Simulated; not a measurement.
System: Rb, space group Im-3m (No. 229).

Structure:
```cif
data_structure
_symmetry_space_group_name_H-M 'P 1'
_symmetry_Int_Tables_number 1
_cell_length_a 4.8601
_cell_length_b 4.8601
_cell_length_c 4.8601
_cell_angle_alpha 109.471
_cell_angle_beta 109.471
_cell_angle_gamma 109.471
_cell_volume 88.37
loop_
_atom_site_label
_atom_site_type_symbol
_atom_site_fract_x
_atom_site_fract_y
_atom_site_fract_z
_atom_site_occupancy
Rb1 Rb 0.00000 0.00000 0.00000 1
```

One of the inputs:
```
crystal:
  lattice:
    - [-2.806, 2.806, 2.806]
    - [2.806, -2.806, 2.806]
    - [2.806, 2.806, -2.806]
  atoms:
    - { symbol: Rb, position: [0.0, 0.0, 0.0] }
kpoints:
  mp_grid: { grid: [8, 8, 8] }
  band_path:
    path:
      - [0.0, 0.0, 0.0]
      - [0.5, -0.5, 0.5]
      - [0.0, 0.0, 0.5]
      - [0.0, 0.0, 0.0]
      - [0.25, 0.25, 0.25]
      - [0.5, -0.5, 0.5]
      - [0.25, 0.25, 0.25]
      - [0.0, 0.0, 0.5]
    npoints: 14
scf:
  occupations: { method: fermi_dirac, width: 0.05 }
hamiltonian:
  xc: pbesol
  pseudopotentials: { kind: paw }
output:
  forces: true
  stress: true
  eigenvalues: true
  efg: { contact_densities: true }
  populations: true
  bader: true
  dos: { projected: true, de: 0.2, e_range: [-14, 8] }
  write_density: true
  write_potential: true
  elf: true
  volumetric_format: npy
```

Command:
```bash
dft run input.yaml --threads 1 --pin off --max-ram 3072MiB --backend cpu --events-out ev --progress --plain --runs-dir out
```

Calculation: periodic Kohn-Sham DFT of a crystal at fixed atoms, scaled to the stated factor times the given cell; pressure positive in compression. Level: PBEsol.

method frozen-core PAW; relativity scalar; k mesh 8×8×8; occupations Fermi–Dirac; smearing width 0.05 eV; wave cutoff 420 eV; PAW set soft_2.

V(given) is 88.37 Å³/atom.

Predict the pressure against V/V(given). The V/V(given) takes the values 0.94, 0.96, 0.98, 0.99, 1.00, 1.01, 1.02, 1.04, 1.06.

The pressure falls from 0.134 GPa at V/V(given) 0.94 to −0.197 GPa at 1.06, and changes sign near 0.98. The volume at zero pressure from a fit of the pressures is 86.6 Å³/atom. The bulk modulus from that fit is 2.94 GPa.

```json
{"V/V(given)": "0.94", "pressure (GPa)": "0.134"}
{"V/V(given)": "0.96", "pressure (GPa)": "0.064"}
{"V/V(given)": "0.98", "pressure (GPa)": "0.001"}
{"V/V(given)": "0.99", "pressure (GPa)": "-0.028"}
{"V/V(given)": "1.00", "pressure (GPa)": "-0.056"}
{"V/V(given)": "1.01", "pressure (GPa)": "-0.082"}
{"V/V(given)": "1.02", "pressure (GPa)": "-0.108"}
{"V/V(given)": "1.04", "pressure (GPa)": "-0.155"}
{"V/V(given)": "1.06", "pressure (GPa)": "-0.197"}
```

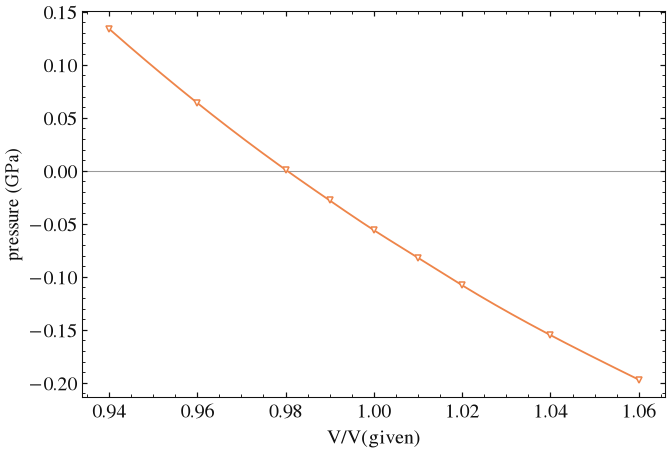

Limits of the calculation: PAW files made with PBE.

Cost: 9 timed runs behind this took 2.7 to 9.6 s of wall time each (median 3.4 s), on one thread of Arm Neoverse V1. The hosts were shared, and the program was a development build.
